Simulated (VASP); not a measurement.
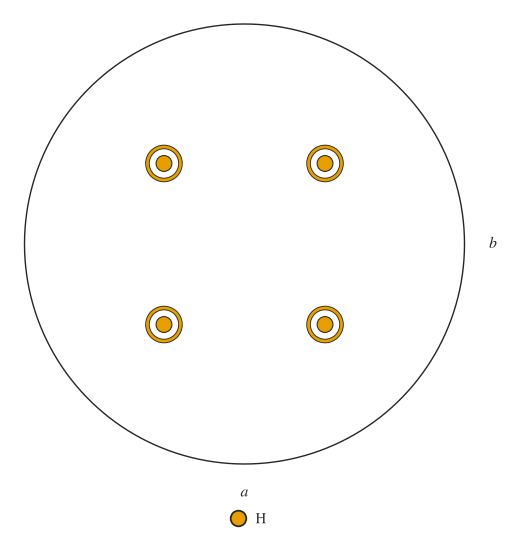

Directions from one lanthanum atom at (0, 0, 0) to its bonded neighbours, in stereographic projection down c (filled: above the plane of the page or in it, open: below). Crystal: LaH₂, an entry of the Crystallography Open Database, as set up for an electronic-structure calculation. The drawing is computed from the coordinates (standard cell, symmetry found to 0.002 Å).

Neighbours are counted up to 3.02 Å for H.

```cif
data_structure
_symmetry_space_group_name_H-M 'P 1'
_symmetry_Int_Tables_number 1
_cell_length_a 5.6670
_cell_length_b 5.6670
_cell_length_c 5.6670
_cell_angle_alpha 90.000
_cell_angle_beta 90.000
_cell_angle_gamma 90.000
_cell_volume 182.00
loop_
_atom_site_label
_atom_site_type_symbol
_atom_site_fract_x
_atom_site_fract_y
_atom_site_fract_z
_atom_site_occupancy
La1 La 0.00000 0.00000 0.00000 1
H1 H 0.25000 0.25000 0.75000 1
H2 H 0.25000 0.75000 0.75000 1
La2 La 0.00000 0.50000 0.50000 1
H3 H 0.25000 0.75000 0.25000 1
H4 H 0.25000 0.25000 0.25000 1
La3 La 0.50000 0.00000 0.50000 1
H5 H 0.75000 0.25000 0.25000 1
H6 H 0.75000 0.75000 0.25000 1
La4 La 0.50000 0.50000 0.00000 1
H7 H 0.75000 0.75000 0.75000 1
H8 H 0.75000 0.25000 0.75000 1
```

How many neighbours are there, and at what angles?

8: 8 H at 2.45 Å. Angles between bonds: 71° (12×), 109° (12×), 180° (4×).

What is the site's symmetry in the crystal?

Point group m-3m (Oh), order 48: three fourfold axes, four threefold axes, six twofold axes, nine mirror planes, an inversion centre. In Fm-3m, No. 225 this is Wyckoff position 4a.

Time and hardware: the PBE single point behind this (3 atoms in its input) needed 28 s of wall time on one MPI rank of Intel Xeon Platinum 8488C (Sapphire Rapids). Command: `mpirun -np 1 vasp_std > vasp.out`. The host was shared, so the time is rough.
